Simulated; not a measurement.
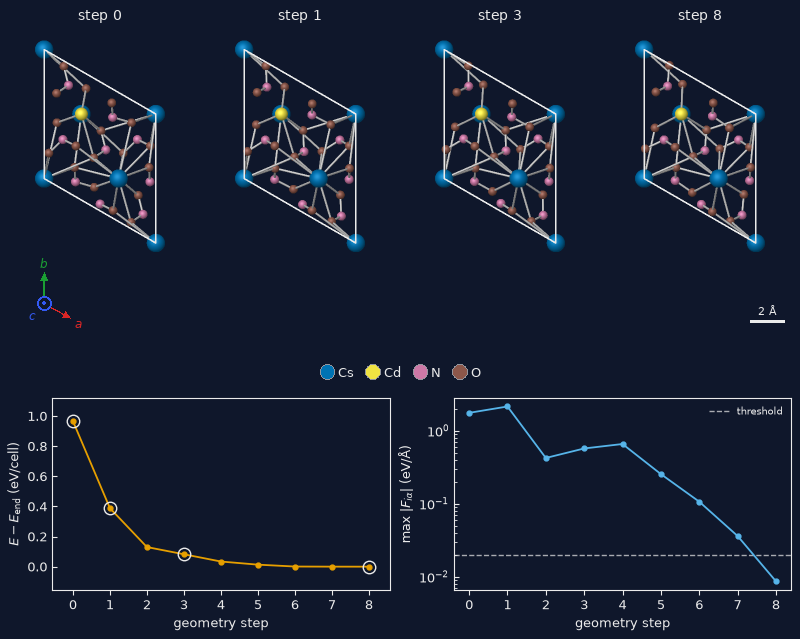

Frames of a relaxation of solid CsCdN₃O₆ (set up in R3), marked on the history of the run. A ball-and-stick model of the conventional cell (3 times the calculation's cell), seen along the c axis. Lengths and directions refer to the drawn axes.

Theory: DFT, PBE, plane-wave PAW, default files, scalar-relativistic. Settings: plane-wave cutoff 420 eV; k-point mesh 4 × 4 × 4; occupations fermi dirac; smearing width 0.02 eV; no spin polarisation; atoms relaxed in a fixed cell; force threshold 0.02 eV/Å; at most 60 steps.

**What happens along the run?**

The largest moves, 0.36 Å, are those of O atoms. By element the largest moves are O 0.36 Å, N 0.12 Å, Cd 0.01 Å. Cs stays in place. The cell doesn't change. Some distances before and after: Cs–O 3.481 → 3.134 Å, Cs–O 2.999 → 3.223 Å, Cd–O 2.379 → 2.460 Å, Cd–O 2.770 → 2.693 Å. Among the angles between lasting bonds that change: Cs–O–N 89.8° → 110.8°, Cs–O–N 132.8° → 112.3°, O–Cd–O 68.8° → 78.0°. The space group stays R3 (No. 146). Over 8 geometry steps the energy falls by 0.967 eV per cell of the calculation. Largest force component: 1.8 eV/Å at the start, 0.0087 eV/Å at the end. Cost: 94 s on 1 thread of Arm Neoverse V1 (shared host), peak memory 0.49 GiB. From step 0 to 1: N atoms move most (0.19 Å), energy −0.578 eV per cell of the calculation. From step 1 to 3: O atoms move most (0.15 Å), energy −0.306 eV per cell of the calculation. From step 3 to 8: N and O atoms move most (0.07 Å), energy −82.4 meV per cell of the calculation.

| step | E − E(0), meV/atom | largest force component, eV/Å |
| --- | --- | --- |
| 0 | 0.00 | 1.7590 |
| 1 | -52.57 | 2.1498 |
| 2 | -76.08 | 0.4238 |
| 3 | -80.43 | 0.5720 |
| 4 | -84.82 | 0.6584 |
| 5 | -86.71 | 0.2550 |
| 6 | -87.84 | 0.1069 |
| 7 | -87.91 | 0.0362 |
| 8 | -87.93 | 0.0087 |
